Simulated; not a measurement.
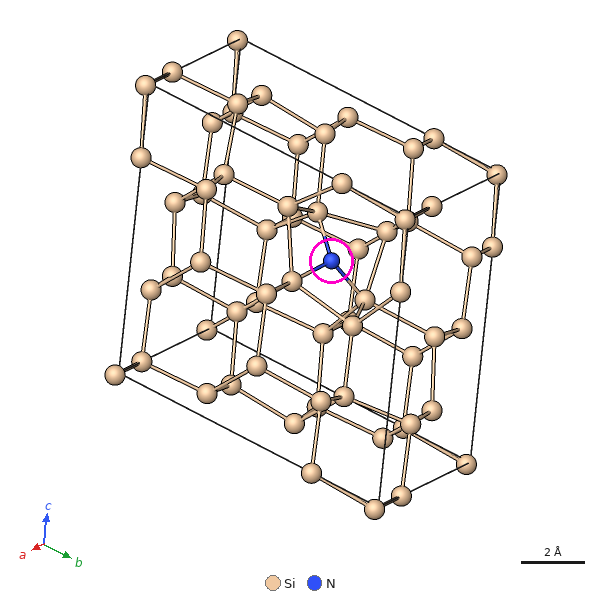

View slightly off an axis, drawn as a ball-and-stick model. The supercell is outlined; an atom on or near a face, edge or corner is repeated at each equivalent position. The host is Si, in a cell of 32 sites, and the cell is neutral. A ring marks the defect's site.

> Which defect is modelled here, and what are its neighbours?

An interstitial nitrogen atom. It is bonded to three Si at about 1.9 Å.

Level of theory and settings: DFT PBEsol, scalar-relativistic, plane waves, PAW, 420 eV cutoff, Brillouin-zone sampling on a 3×3×3 mesh, Gaussian smearing of 0.02 eV, collinear spins.

> Does the defect carry a magnetic moment?

No net moment in this solution; with an odd number of electrons that comes from partly filled bands.

The atoms were relaxed in the host's cell with the program, DFT PBEsol, scalar-relativistic, plane waves, PAW.

The PBEsol relaxation behind this (33 atoms in its input) took 8.5 min on 4 threads of Intel Xeon Platinum 8488C (Sapphire Rapids), with a peak memory of 2.5 GiB. The machine was shared, and the program was a development build.
